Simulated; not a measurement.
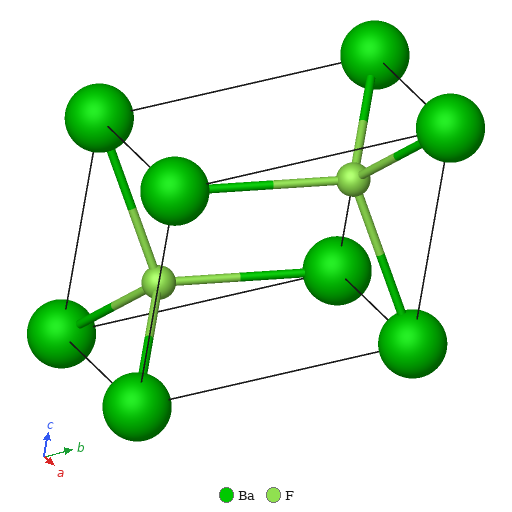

System: BaF₂, space group Fm-3m (No. 225). The picture shows the cell.

Starting cell:
```
CELL_PARAMETERS angstrom
0.00000 3.10005 3.10005
3.10005 0.00000 3.10005
3.10005 3.10005 0.00000
ATOMIC_POSITIONS crystal
Ba 0.00000 0.00000 0.00000
F 0.25000 0.25000 0.25000
F 0.75000 0.75000 0.75000
```

Calculation: all atoms of one element of a crystal moved along a line, all else fixed, by plane-wave density functional theory with PAW datasets, free energies less that of the undisturbed cell; scalar-relativistic. Level: PBE, no spin polarisation.

```
       setting                                         value
   wave cutoff                                        420 eV
        k mesh                                         6×6×6
   occupations                                      Gaussian
smearing width                                       0.05 eV
       k shift                        (0, 0, 0) (mesh steps)
         start                                      as given
 moved element                                            Ba
     direction  (0.7071, -0.7071, 0) (Cartesian unit vector)
```

The points at displacement −0.075, −0.025, 0.05 and 0.1 follow from computed ones by symmetry.

Predict the energy change and force along the direction (sum over moved atoms) against displacement. The displacement takes the values −0.1000, −0.0750, −0.0500, −0.0250, 0.0000, 0.0125, 0.0250, 0.0375, 0.0500, 0.0625, 0.0750, 0.0875, 0.1000 Å.

The energy change is 0.0169 eV/cell at displacement −0.1000 Å and 0.0169 eV/cell at 0.1000 Å; the lowest computed point is at displacement 0.0000 Å (0.0000 eV/cell), in a single well. The force along the direction (sum over moved atoms) falls from 0.3415 eV/Å at displacement −0.1000 Å to −0.3415 eV/Å at 0.1000 Å, and changes sign near 0.000 Å. The harmonic force constant k (E = k x²/2 near the start) is 3.34 eV/Å².

| displacement (Å) | energy change (eV/cell) | force along the direction (sum over moved atoms) (eV/Å) |
| --- | --- | --- |
| −0.1000 | 0.0169 | 0.3415 |
| −0.0750 | 0.0095 | 0.2537 |
| −0.0500 | 0.0042 | 0.1680 |
| −0.0250 | 0.0010 | 0.0836 |
| 0.0000 | 0.0000 | 0.0000 |
| 0.0125 | 0.0003 | −0.0417 |
| 0.0250 | 0.0010 | −0.0836 |
| 0.0375 | 0.0024 | −0.1257 |
| 0.0500 | 0.0042 | −0.1680 |
| 0.0625 | 0.0066 | −0.2106 |
| 0.0750 | 0.0095 | −0.2537 |
| 0.0875 | 0.0129 | −0.2973 |
| 0.1000 | 0.0169 | −0.3415 |

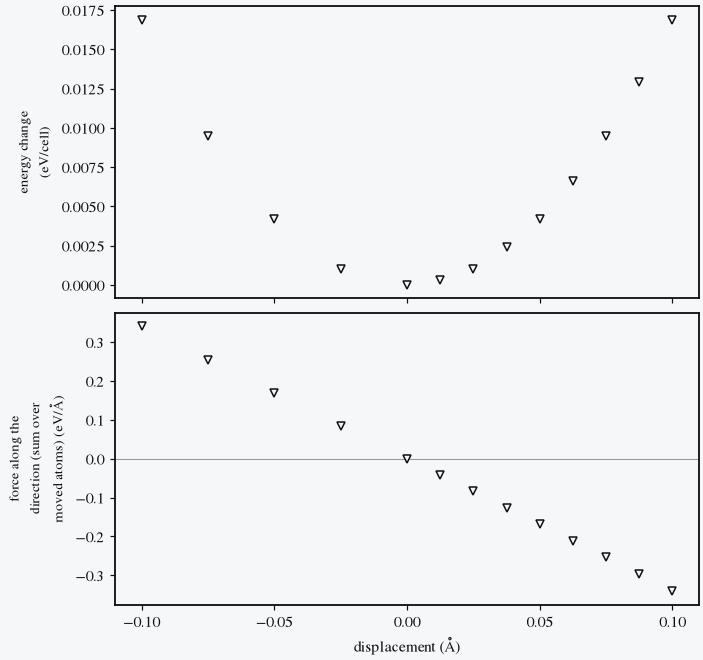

Keep in mind: reference crystal is not relaxed.

Cost: 9 of the runs behind this (PBE single point; inputs of 3 atoms) took 1.3 to 6.7 s of wall time each (median 4.9 s), on one thread of Arm Neoverse V1. Launch command: `dft run input.yaml --threads 1 --pin off --max-ram 2560MiB --backend cpu --events-out ev --progress --plain --runs-dir out`. The hosts were shared, and the program was a development build.
